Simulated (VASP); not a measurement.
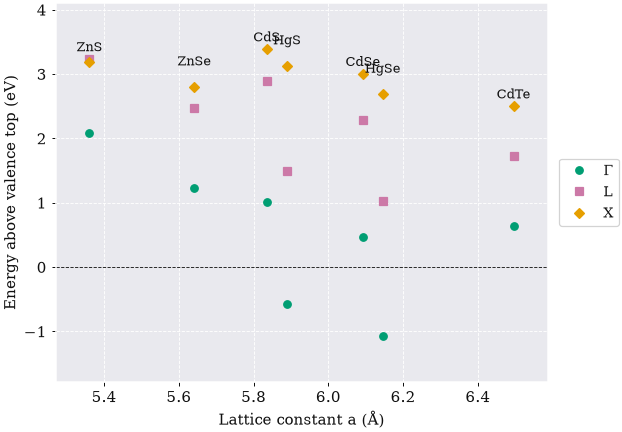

Lowest conduction level at each named k point, counted from the valence-band top at Γ, for seven zincblende crystals against the lattice constant, each in the cell that this method relaxed. A negative value at Γ means that the s-like level, then filled, lies under the p-like triplet: the bands are inverted and there is no gap. All by VASP with PBEsol, without spin-orbit coupling, no moments; potentials: VASP PAW PBE potentials, release 64 (Zn, S) (ZnS); VASP PAW PBE potentials, release 64 (Zn, Se) (ZnSe); VASP PAW PBE potentials, release 64 (Cd, S) (CdS); VASP PAW PBE potentials, release 64 (Hg, S) (HgS); VASP PAW PBE potentials, release 64 (Cd, Se) (CdSe); VASP PAW PBE potentials, release 64 (Hg, Se) (HgSe); VASP PAW PBE potentials, release 64 (Cd, Te) (CdTe).

Does the value at Γ follow the lattice constant?

Answer. No: there is no clear trend (correlation −0.58). More than one element changes from compound to compound, so size isn't the only cause. The lowest value is −1.07 eV (HgSe) and the highest 2.08 eV (ZnS).

With the valence top at Γ, which of these have their lowest conduction level there too?

Answer. ZnS, ZnSe, CdS, CdSe and CdTe (direct among these points). HgS and HgSe are inverted, with no gap.

```
compound  a (Å)    k mesh  Γ (eV)  L (eV)  X (eV)
     ZnS  5.361  10×10×10    2.08    3.24    3.18
    ZnSe  5.641     8×8×8    1.23    2.47    2.81
     CdS  5.835     8×8×8    1.01    2.89    3.39
     HgS  5.889     8×8×8   −0.58    1.50    3.13
    CdSe  6.093  10×10×10    0.47    2.28    3.01
    HgSe  6.145  12×12×12   −1.07    1.03    2.69
    CdTe  6.496     8×8×8    0.64    1.73    2.51
```

The PAW data sets were made with another functional. Spin-orbit coupling is left out, which matters for Hg, Te and Se. LDA, GGA and most meta-GGA functionals understate gaps. HgSe and CdTe: the cell was derived from a database entry in an earlier step, so it needn't be the measured one. The usual form of CdS is wurtzite, though both occur. The cell was derived from a database entry in an earlier step, so it needn't be the measured one. The usual form of HgS is cinnabar. The usual form of CdSe is wurtzite, though both occur. The cell was derived from a database entry in an earlier step, so it needn't be the measured one. CdTe: the relaxation stopped at its first step, so nothing moved. Whether the bands of zincblende HgS are inverted is disputed; GW and measurements point to a positive gap.

Run times: 7 timed runs behind this (PBEsol cell relaxation; inputs of 2 atoms) took 9.8 s to 2.3 min of wall time each (median 38 s), on 1 to 4 MPI ranks of various Intel Xeon processors. Launch command of the longest: `mpirun -np 1 vasp_std > vasp.out`. The hosts were shared with other jobs, which can slow a run.
